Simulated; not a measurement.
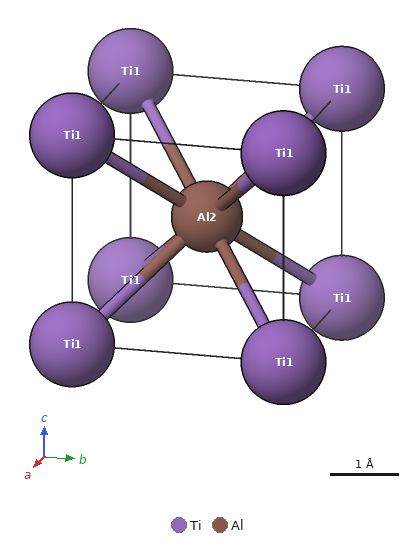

**Figure 1.** The structure (ball-and-stick view of the cell of the calculation, seen at an oblique angle; atoms are numbered from 1 in the order of the input). Near neighbours in the crystal (not all of them lie inside the picture): Ti has 8 Al at 2.80 Å; Al has 8 Ti at 2.80 Å.

# Single-point calculation of TiAl

TiAl (Pm-3m, 2 atoms in the cell), computed with DFT PBEsol, scalar-relativistic, plane waves, PAW, no spin polarisation.

The structure derives from a Materials Project entry. It belongs to a series of runs on one base structure; here: a random strain and shift of atoms within the space group. Figures and captions count atoms from 1; the log counts them from 0 in places.

Output:
```
Engine: dft, aarch64-unknown-linux-gnu
Pseudopotentials: kind: paw
Pseudopotential: Ti, paw, valence charge 12, recommended cutoff 420 eV (normal), Ti.paw
Pseudopotential: Al, paw, valence charge 3, recommended cutoff 420 eV (normal), Al.paw
Functional definition: PBEsol
  exchange = pbesol_x
  correlation = pbesol_c
Crystal: 2 atoms, lattice volume = 33.955 Å³
Basis set: ecut = 420 eV, 691 PW (Γ), exchange–correlation on 48×48×48 points (8 copies of the dense FFT grid, shifted against one another)
Bands: 12, of which v1, the nominal top of the filled ones, is band 8 counted from 1 (7 counted from 0)
Symmetry: 48 space group operations
Space group: Pm-3m (ITA 221), of the structure as read, at distance tolerance 3.2e-5 Å
k-points: 120 of 2744
Non-local potential: Ti, projectors of the file, l = 0: 3, l = 1: 2, l = 2: 3, l = 3: 1
Non-local potential: Al, projectors of the file, l = 0: 2, l = 1: 2, l = 2: 1
PAW form: soft (Blöchl's): semilocal exchange-correlation on the pseudo side does not see the compensation charge
PAW frozen core: Ti, regenerated for the run's functional, and the local potential with it (the file was generated under x = pbe(κ = 0.804, μ = 0.2195149727645171), c = pbe(β = 0.06672455060314922))
PAW frozen core: Al, regenerated for the run's functional, and the local potential with it (the file was generated under x = pbe(κ = 0.804, μ = 0.2195149727645171), c = pbe(β = 0.06672455060314922))
PAW one-centre angular grid: Ti, 590 points (default); XC on 64 Gauss nodes
PAW one-centre angular grid: Al, 110 points (default); XC on 64 Gauss nodes
Initial density: superposition of atomic densities (neutral atoms: chi_scale 0, normalization atom), corrected by the library's trained network
Initial wavefunctions: pseudopotential atomic-orbital guess
Functional: x = pbesol(κ = 0.804, μ = 0.12345679012345678), c = pbesol(β = 0.046)
SCF iter   1: F=—  HF=-2998.928947 eV  |F-HF|=—  |Δ(HF+E_count)|=         —  Δρ=4.42e-3  dr2=9.57e-3  ethr=1.77e-3  ⟨swp⟩=5.0  Hψ=7322  notcnv=0
preconditioner: auto → none  [metal: Δε(μ)=0.018 eV  Ē_g=5.063 eV  σ=0.100 eV  W_gap=0.10  n_scr=6 (ndim 8)  ℏωp=16.9 eV  f_vac=0.000  D(μ)=2.61/eV (n_scr^D=26)  sad-step TF]
SCF iter   2: F=—  HF=-2998.927569 eV  |F-HF|=—  |Δ(HF+E_count)|=   1.38e-3  Δρ=3.08e-3  dr2=5.91e-3  ethr=6.38e-5  ⟨swp⟩=1.0  Hψ=2400  notcnv=0
SCF iter   3: F=—  HF=-2998.925998 eV  |F-HF|=—  |Δ(HF+E_count)|=   1.57e-3  Δρ=5.17e-4  dr2=4.71e-5  ethr=3.94e-5  ⟨swp⟩=2.0  Hψ=1768  notcnv=0
SCF iter   4: F=—  HF=-2998.926000 eV  |F-HF|=—  |Δ(HF+E_count)|=   1.63e-6  Δρ=9.43e-5  dr2=1.49e-6  ethr=3.14e-7  ⟨swp⟩=3.0  Hψ=2367  notcnv=0
iter 5 did not close the SCF: its close was put off for the readings that it lacked (scf_convergence_deferred on its scf_iter line)
SCF iter   5: F=-2998.926000 eV  HF=-2998.926000 eV  |F-HF|=1.12e-8  |Δ(HF+E_count)|=   3.27e-7  Δρ=9.86e-6  dr2=2.46e-8  ethr=9.92e-9  ⟨swp⟩=2.8  Hψ=2148  notcnv=0
SCF iter   6: F=-2998.926000 eV  HF=-2998.926000 eV  |F-HF|=5.46e-12  |Δ(HF+E_count)|=  4.67e-10  Δρ=6.25e-7  dr2=6.15e-11  ethr=1.64e-10  ⟨swp⟩=2.5  Hψ=4558  notcnv=0
SCF 1 converged in 6 iterations: F = -2998.926000 eV  dr2 = 6.15e-11
  greatest PAW one-centre occupation: 0.999 electrons in one spin orbital (limit 2), on the Ti atom at site 0 (counted from 0), in its partial waves of l = 0
SCF converged after 6 iterations
Free energy (F): -2998.926000 eV
Harris-Foulkes:  -2998.926000 eV  (|F-HF|=5.46e-12)
Internal energy: -2998.912993 eV  (E = F + TS)
E sigma→0 (E₀):  -2998.919496 eV
Entropy (-TS):   -0.013006 eV (-6.503 meV/atom)
Fermi energy:    10.636087 eV
--- Per-component energies (eV) ---
  E_band       = -173.637817
  E_kinetic    = 294.157991
  E_local      = -1050.067351  (includes V_loc(G=0)·N_el)
  E_nonlocal   = 20.421514
  E_hartree    = 443.224010
  E_xc         = -135.689820
  E_vxc        = -150.112296  (∫ρ·V_xc dr)
  E_paw        = -1477.544611  (= ΣΔE_a)
  E_vpaw       = -174.485583  (= ΣTr[D̂ρ^β])
  E_aug_tail   = 0.000105  (compensation charges beyond the density's cutoff)
  E_ewald      = -1093.573356
  E_core_change = 0.158523  (= ΣΔE_core)
  E_smearing   = -0.013006  (= −TS)
  E_closure    = 0.000000  (closes the sum)
  Σ components = -2998.926000   (vs F -2998.926000, Δ=0.00e0)
--- Forces (eV/Å), atoms counted from 1 ---
  atom   1  Ti    -0.00000000     0.00000000    -0.00000000
  atom   2  Al     0.00000000    -0.00000000    -0.00000000
  max |Σ_I F_I| component: 2.63e-31 eV/Å
--- Stress (GPa, compression-positive) ---
       -7.839507       0.000000       0.000000
        0.000000      -7.839507       0.000000
        0.000000       0.000000      -7.839507
  P = ⅓ Tr σ = -7.8395 GPa (-78.395 kbar)
--- Band table (eV; the first three rows and the last of 120) ---
  k-point 0: bands = ["-46.1205", "-22.4324", "-22.4324", "-22.4324", "1.6189", "9.3197", "9.3197", "12.3026", "12.3026", "12.3026", "14.7880", "14.7880"]
  k-point 1: bands = ["-46.1199", "-22.4394", "-22.4317", "-22.4317", "1.6968", "9.2762", "9.3538", "12.1687", "12.1687", "12.3116", "14.4455", "14.9807"]
  k-point 2: bands = ["-46.1183", "-22.4592", "-22.4300", "-22.4300", "1.9283", "9.0975", "9.4522", "11.8607", "11.8607", "12.3370", "13.7890", "15.4668"]
  k-point 119: bands = ["-46.0862", "-22.5374", "-22.5374", "-22.5374", "7.7056", "7.7056", "7.7056", "10.9720", "13.2505", "13.2505", "13.3903", "13.3903"]
```

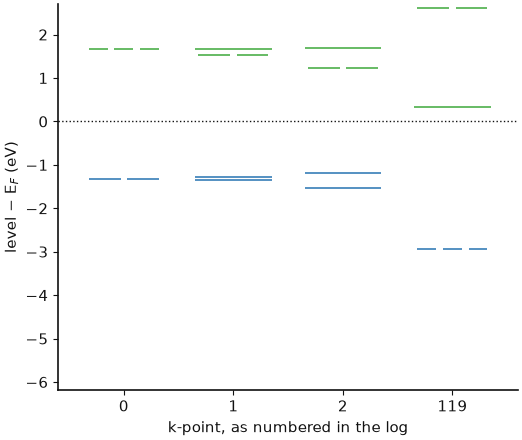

**Figure 2.** Kohn–Sham levels near the Fermi level (dotted) at the few k-points that the log prints; levels within 0.02 eV of each other stand side by side. The system is metallic on the full mesh.

This output came from the following input.

The input:
```yaml
crystal:
  lattice:
    - [3.2381945904, 0.0, 0.0]
    - [0.0, 3.2381945904, 0.0]
    - [0.0, 0.0, 3.2381945904]
  atoms:
    - { symbol: Ti, position: [0.0, 0.0, 0.0] }
    - { symbol: Al, position: [0.5, 0.5, 0.5] }
basis:
  ecutwfc: 420
kpoints:
  mp_grid: { grid: [14, 14, 14] }
hamiltonian:
  xc: pbesol
scf:
  occupations: { method: gaussian, width: 0.1 }
output:
  forces: true
  stress: true
  eigenvalues: true
```

Results in brief:

- outcome: converged
- space group (tolerance 0.01 Å): Pm-3m (221)
- electrons treated: 15
- free energy: −2998.9260 eV
- Fermi energy: 10.636 eV
- gap on the k-point mesh: none (metallic)
- pressure: −7.84 GPa
- largest force (length of the vector): under 0.001 eV/Å
- hardware: 1 thread of an Arm (aarch64) CPU, shared host
- wall time: 2.9 s
- peak memory: 0.33 GiB

Remarks:

The cell is under a tension of 7.8 GPa at this level, so it is not at its volume of zero pressure.
